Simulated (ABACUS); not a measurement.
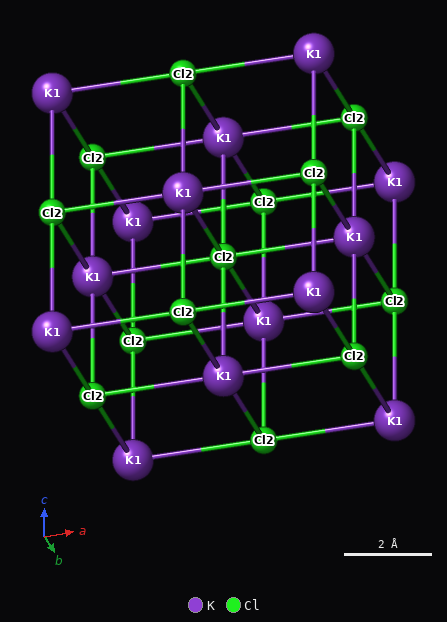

The starting structure (ball-and-stick view of the cell 4 times as large as that of the calculation, set on its symmetry axes, seen at an oblique angle; atoms are numbered from 1 in the order of the input). Near neighbours in the crystal (not all of them lie inside the picture): K has 6 Cl at 3.15 Å; Cl has 6 K at 3.15 Å.

## Geometry relaxation of KCl (part 1 of 3)

System: KCl (Fm-3m, 2 atoms in the cell).
Method: Kohn-Sham DFT of a periodic cell, BLYP, SPMS ONCV 1.0 PBE, no spin polarisation (ABACUS 3.10.1).

The structure derives from an entry of the Crystallography Open Database.

### The program's output
```
ABACUS v3.10.1

               Atomic-orbital Based Ab-initio Computation at UStc

 ------------------------------------------------------------------------------------

 READING GENERAL INFORMATION
                           global_out_dir = OUT.KCl/
                           global_in_card = INPUT
                               pseudo_dir = ./
                              orbital_dir = ./
                                    DSIZE = 4
                                    GSIZE = 1

 READING UNITCELL INFORMATION
                                    ntype = 2
                  lattice constant (Bohr) = 1.88973
              lattice constant (Angstrom) = 1

 READING ATOM TYPE 1
                               atom label = K
                      L=0, number of zeta = 3
                      L=1, number of zeta = 2
                      L=2, number of zeta = 1
             number of atom for this type = 1

 READING ATOM TYPE 2
                               atom label = Cl
                      L=0, number of zeta = 2
                      L=1, number of zeta = 2
                      L=2, number of zeta = 1
             number of atom for this type = 1

                        TOTAL ATOM NUMBER = 2
DIRECT COORDINATES
    atom                   x                   y                   z     mag                  vx                  vy                  vz
taud_K1            0.0000000000        0.0000000000        0.0000000000  0.0000        0.0000000000        0.0000000000        0.0000000000
taud_Cl1            0.5000000000        0.5000000000        0.5000000000  0.0000        0.0000000000        0.0000000000        0.0000000000

                          Volume (Bohr^3) = 453.817
                             Volume (A^3) = 67.2486

 Lattice vectors: (Cartesian coordinate: in unit of a_0)
                   +0            +3.22764            +3.22764
             +3.22764                  +0            +3.22764
             +3.22764            +3.22764                  -0
 Reciprocal vectors: (Cartesian coordinate: in unit of 2 pi/a_0)
            -0.154912           +0.154912           +0.154912
            +0.154912           -0.154912           +0.154912
            +0.154912           +0.154912           -0.154912
 The esolver type has been set to : ksdft_lcao

                PAO radial cut off (Bohr) = 10

 Read in pseudopotential file is 19_K_9_2.2_2.7_pbe_n_v1.0.upf
                     pseudopotential type = NC
          exchange-correlation functional = PBE
                 nonlocal core correction = 1
                        valence electrons = 9
                                     lmax = 2
                           number of zeta = 3
                     number of projectors = 6
                           L of projector = 0
                           L of projector = 0
                           L of projector = 1
                           L of projector = 1
                           L of projector = 2
                           L of projector = 2
 XC functional updated to : GGA_X_B88+GGA_C_LYP
          exchange-correlation functional = GGA_X_B88+GGA_C_LYP
                PAO radial cut off (Bohr) = 10

 Read in pseudopotential file is 17_Cl_7_1.9_1.9_pbe_n_v1.0.upf
                     pseudopotential type = NC
          exchange-correlation functional = PBE
                 nonlocal core correction = 1
                        valence electrons = 7
                                     lmax = 2
                           number of zeta = 2
                     number of projectors = 6
                           L of projector = 0
                           L of projector = 0
                           L of projector = 1
                           L of projector = 1
                           L of projector = 2
                           L of projector = 2
 XC functional updated to : GGA_X_B88+GGA_C_LYP
          exchange-correlation functional = GGA_X_B88+GGA_C_LYP
     initial pseudo atomic orbital number = 9

 SETUP THE ELECTRONS NUMBER
             electron number of element K = 9
       total electron number of element K = 9
            electron number of element Cl = 7
      total electron number of element Cl = 7
            AUTOSET number of electrons:  = 16
                           occupied bands = 8
                                   NLOCAL = 27
                                   NBANDS = 12
                                   NBANDS = 12
                                   NLOCAL = 27

%%%%%%%%%%%%%%%%%%%%%%%%%%%%%%%%%%%%%%%%%%%%%%%%%%%%%%%%%%%%%%%%%%%%%%%%%%%%%%%%%%%%%%%%%%%%%%%%%%%%%%%%%%
 Warning: the number of valence electrons in pseudopotential > 1 for K: [Ar] 4s1
 Pseudopotentials with additional electrons can yield (more) accurate outcomes, but may be less efficient.
 If you're confident that your chosen pseudopotential is appropriate, you can safely ignore this warning.
%%%%%%%%%%%%%%%%%%%%%%%%%%%%%%%%%%%%%%%%%%%%%%%%%%%%%%%%%%%%%%%%%%%%%%%%%%%%%%%%%%%%%%%%%%%%%%%%%%%%%%%%%%

 SETUP THE PLANE WAVE BASIS
 energy cutoff for charge/potential (unit:Ry) = 400
            fft grid for charge/potential = [ 60, 60, 60 ]
                        fft grid division = [ 3, 3, 3 ]
        big fft grid for charge/potential = [ 20, 20, 20 ]
                                     nbxx = 2000
                                     nrxx = 54000

 SETUP PLANE WAVES FOR CHARGE/POTENTIAL
                    number of plane waves = 61335
                         number of sticks = 2053

 PARALLEL PW FOR CHARGE/POTENTIAL
     PROC   COLUMNS(POT)             PW
        1            513          15333
        2            514          15337
        3            513          15332
        4            513          15333
 --------------- sum -------------------
        4           2053          61335
                            number of |g| = 500
                                  max |g| = 36.1646
                                  min |g| = 0.191982

----------- Double Check Mixing Parameters Begin ------------
mixing_type: broyden
mixing_beta: 0.7
mixing_gg0: 1
mixing_gg0_min: 0.1
mixing_ndim: 8
----------- Double Check Mixing Parameters End ------------

 LATTICE VECTORS: (CARTESIAN COORDINATE: IN UNIT OF A0)
                   +0            +3.22764            +3.22764
             +3.22764                  +0            +3.22764
             +3.22764            +3.22764                  -0
                       right hand lattice = 1
                                   NORM_A = 4.56457
                                   NORM_B = 4.56457
                                   NORM_C = 4.56457
                           ALPHA (DEGREE) = 60
                           BETA  (DEGREE) = 60
                           GAMMA (DEGREE) = 60

 The lattice vectors have been changed (STRU_SIMPLE.cif)

(for optimal symmetric configuration:)
                             BRAVAIS TYPE = 3
                     BRAVAIS LATTICE NAME = 03. Cubic F (face-centered)
                                    ibrav = 3
                                    IBRAV = 3
                                  BRAVAIS = FACE CENTERED CUBIC
                       LATTICE CONSTANT A = 6.45527
Original cell was already a primitive cell.
                        ROTATION MATRICES = 48
              PURE POINT GROUP OPERATIONS = 48
                   SPACE GROUP OPERATIONS = 48
                              POINT GROUP = O_h
               POINT GROUP IN SPACE GROUP = O_h

 SETUP K-POINTS
                                    nspin = 1
                   Input type of k points = Monkhorst-Pack(Gamma)
                                   nkstot = 216
                       right hand lattice = 1
(for reciprocal lattice: )
                             BRAVAIS TYPE = 2
                     BRAVAIS LATTICE NAME = 02. Cubic I (body-centered)
                                    ibrav = 2
                       right hand lattice = 1
(for k-lattice: )
                             BRAVAIS TYPE = 2
                     BRAVAIS LATTICE NAME = 02. Cubic I (body-centered)
                                    ibrav = 2
                       right hand lattice = 1
                        ROTATION MATRICES = 48
                               nkstot_ibz = 16
K-POINTS REDUCTION ACCORDING TO SYMMETRY
     IBZ    DIRECT_X    DIRECT_Y    DIRECT_Z  WEIGHT  ibz2bz
       1  0.00000000  0.00000000  0.00000000  0.0046       0
       2  0.16666667  0.16666667  0.16666667  0.0370       1
       3  0.33333333  0.33333333  0.33333333  0.0370       2
       4  0.50000000  0.50000000  0.50000000  0.0185       3
       5  0.16666667  0.16666667  0.00000000  0.0278       7
       6  0.33333333  0.33333333  0.16666667  0.1111       8
       7  0.50000000  0.50000000  0.33333333  0.1111       9
       8  0.50000000  0.33333333  0.33333333  0.1111      10
       9  0.33333333  0.16666667  0.16666667  0.0556      11
      10  0.33333333  0.33333333  0.00000000  0.0278      14
      11  0.50000000  0.50000000  0.16666667  0.1111      15
      12 -0.33333333  0.33333333  0.33333333  0.0556      16
      13  0.50000000  0.50000000  0.00000000  0.0139      21
      14  0.50000000  0.33333333  0.16666667  0.1111      51
      15  0.50000000  0.33333333 -0.33333333  0.1111      52
      16  0.50000000  0.33333333 -0.16666667  0.0556      58

                               nkstot now = 16
[... K-POINTS DIRECT COORDINATES: 16 rows ...]

           k-point number in this process = 16
       minimum distributed K point number = 16
[... stars of the k points ...]

[... K-POINTS CARTESIAN COORDINATES: 16 rows ...]

[... K-POINTS DIRECT COORDINATES: 16 rows ...]

 SETUP PLANE WAVES FOR WAVE FUNCTIONS
     energy cutoff for wavefunc (unit:Ry) = 100
              fft grid for wave functions = [ 60, 60, 60 ]
                    number of plane waves = 9377
                         number of sticks = 583

 PARALLEL PW FOR WAVE FUNCTIONS
     PROC   COLUMNS(POT)             PW
        1            145           2342
        2            146           2345
        3            146           2345
        4            146           2345
 --------------- sum -------------------
        4            583           9377

 SET NONLOCAL PSEUDOPOTENTIAL PROJECTORS
 SET NONLOCAL PSEUDOPOTENTIAL PROJECTORS
 max number of nonlocal projetors among all species is 6

 -------------------------------------------
 SELF-CONSISTENT
 -------------------------------------------

 SETUP SEARCHING RADIUS FOR PROGRAM TO SEARCH ADJACENT ATOMS
                  longest orb rcut (Bohr) = 10
   longest nonlocal projector rcut (Bohr) = 2.7
                     search radius (Bohr) = 25.4
              searching radius is (Bohr)) = 25.4
         searching radius unit is (Bohr)) = 1.89
                         PeriodicBoundary = 1
                        Radius(unit:lat0) = 13.4
                                   glayer = [ 5, 5, 5 ]
                             glayer_minus = [ 4, 4, 4 ]

Find the coordinate range of the input atom(unit:lat0).
                                  min_tau = [ -25.8, -25.8, -25.8 ]
                                  max_tau = [ 29, 29, 29 ]
                                BoxNumber = [ 9, 9, 9 ]

 SETUP EXTENDED REAL SPACE GRID FOR GRID INTEGRATION
                          real space grid = [ 60, 60, 60 ]
                 big cell numbers in grid = [ 20, 20, 20 ]
             meshcell numbers in big cell = [ 3, 3, 3 ]
                        extended fft grid = [ 29, 29, 29 ]
                dimension of extened grid = [ 79, 79, 79 ]
                            UnitCellTotal = 125
              Atom number in sub-FFT-grid = 2
    Local orbitals number in sub-FFT-grid = 27
                                ParaV.nnr = 13916
                                 init_chg = atomic

 LCAO ALGORITHM --------------- ION=   1  ELEC=   1--------------------------------

 Density error is 0.0682975395331
----------------------------------------------------------
     Energy           Rydberg                 eV
----------------------------------------------------------
 E_KohnSham     -92.6087016525       -1260.0060268558
 E_Harris       -92.0871831025       -1252.9104029627
 E_Fermi        0.1640075827         2.2314376395
----------------------------------------------------------

 LCAO ALGORITHM --------------- ION=   1  ELEC=   2--------------------------------

 Density error is 0.0324237140825
----------------------------------------------------------
     Energy           Rydberg                 eV
----------------------------------------------------------
 E_KohnSham     -92.6299161926       -1260.2946654813
 E_Harris       -92.7906512759       -1262.4815784833
 E_Fermi        0.1610651409         2.1914036656
----------------------------------------------------------

 LCAO ALGORITHM --------------- ION=   1  ELEC=   3--------------------------------

 Density error is 0.0154101458373
----------------------------------------------------------
     Energy           Rydberg                 eV
----------------------------------------------------------
 E_KohnSham     -92.6305731887       -1260.3036043720
 E_Harris       -92.6375527270       -1260.3985658631
 E_Fermi        0.1593315388         2.1678167991
----------------------------------------------------------

 LCAO ALGORITHM --------------- ION=   1  ELEC=   4--------------------------------

 Density error is 0.00107997222882
----------------------------------------------------------
     Energy           Rydberg                 eV
----------------------------------------------------------
 E_KohnSham     -92.6305882815       -1260.3038097203
 E_Harris       -92.6355268498       -1260.3710023896
 E_Fermi        0.1604399288         2.1828972184
----------------------------------------------------------

 LCAO ALGORITHM --------------- ION=   1  ELEC=   5--------------------------------

 Density error is 0.000222482734323
----------------------------------------------------------
     Energy           Rydberg                 eV
----------------------------------------------------------
 E_KohnSham     -92.6305897460       -1260.3038296464
 E_Harris       -92.6300794760       -1260.2968870659
 E_Fermi        0.1604116370         2.1825122892
----------------------------------------------------------

 LCAO ALGORITHM --------------- ION=   1  ELEC=   6--------------------------------

 Density error is 1.17812194149e-05
----------------------------------------------------------
     Energy           Rydberg                 eV
----------------------------------------------------------
 E_KohnSham     -92.6305897566       -1260.3038297897
 E_Harris       -92.6305949763       -1260.3039008082
 E_Fermi        0.1604436052         2.1829472385
----------------------------------------------------------

 LCAO ALGORITHM --------------- ION=   1  ELEC=   7--------------------------------

 Density error is 3.85861394041e-06
----------------------------------------------------------
     Energy           Rydberg                 eV
----------------------------------------------------------
 E_KohnSham     -92.6305897568       -1260.3038297930
 E_Harris       -92.6305472532       -1260.3032515020
 E_Fermi        0.1604445217         2.1829597081
----------------------------------------------------------

 LCAO ALGORITHM --------------- ION=   1  ELEC=   8--------------------------------

 Density error is 9.91105859158e-07
----------------------------------------------------------
     Energy           Rydberg                 eV
----------------------------------------------------------
 E_KohnSham     -92.6305897569       -1260.3038297940
 E_Harris       -92.6305983171       -1260.3039462623
 E_Fermi        0.1604455334         2.1829734735
----------------------------------------------------------

 LCAO ALGORITHM --------------- ION=   1  ELEC=   9--------------------------------

 Density error is 1.95237655604e-08
----------------------------------------------------------
     Energy           Rydberg                 eV
```

The BLYP cell relaxation behind this (2 atoms in its input) needed 91 s of wall time on 4 MPI ranks of AMD EPYC 7R43 (Zen 3). The host was shared with other jobs, which can slow a run.
